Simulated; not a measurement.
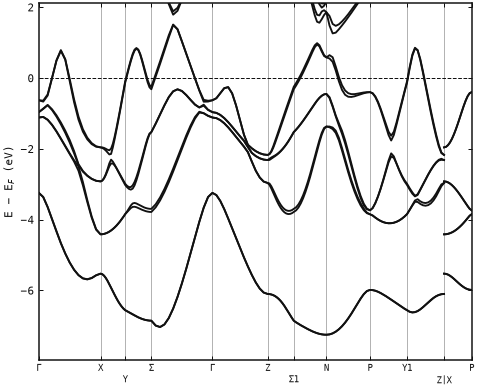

Band structure. Energies are counted from the Fermi level.

> Which Bravais lattice do the labels of the path belong to?

A body-centred tetragonal lattice: the path Γ–X–Y–Σ–Γ–Z–Σ1–N–P–Y1–Z|X–P runs through the special points of its Brillouin zone.

Structure: SnP, space group I4mm, 2 atoms in the primitive cell, volume scaled by a factor 1.25; a = 4.137 Å, c = 6.539 Å (tetragonal axes).

Level of theory: PBE, PseudoDojo PBEsol, spin-orbit coupling, no magnetisation, 10×10×10 k mesh, 980 eV cutoff, tetrahedron occupations.

> Does this material conduct, going by its bands?

A metal: 2 spinor bands cross the Fermi level along this path (the two partners of a degenerate pair count as two).

The potentials were made for another functional. The cell is at −9 GPa in this functional. The cell comes from a database of computed structures, and whether it is the stable form of this composition wasn't checked. In reduced coordinates of the cell that was run, X is (0, 0, 0.5), Y is (−0.2, 0.2, 0.5), Σ is (−0.35, 0.35, 0.35), Z is (0.5, 0.5, −0.5), Σ1 is (0.35, 0.65, −0.35), N is (0, 0.5, 0), P is (0.25, 0.25, 0.25) and Y1 is (0.5, 0.5, −0.2).

Cost: the PBE band structure with spin-orbit coupling behind this (2 atoms in its input) needed 88 s of wall time on 2 threads of Arm Neoverse V2. The host was shared, and the program was a development build.
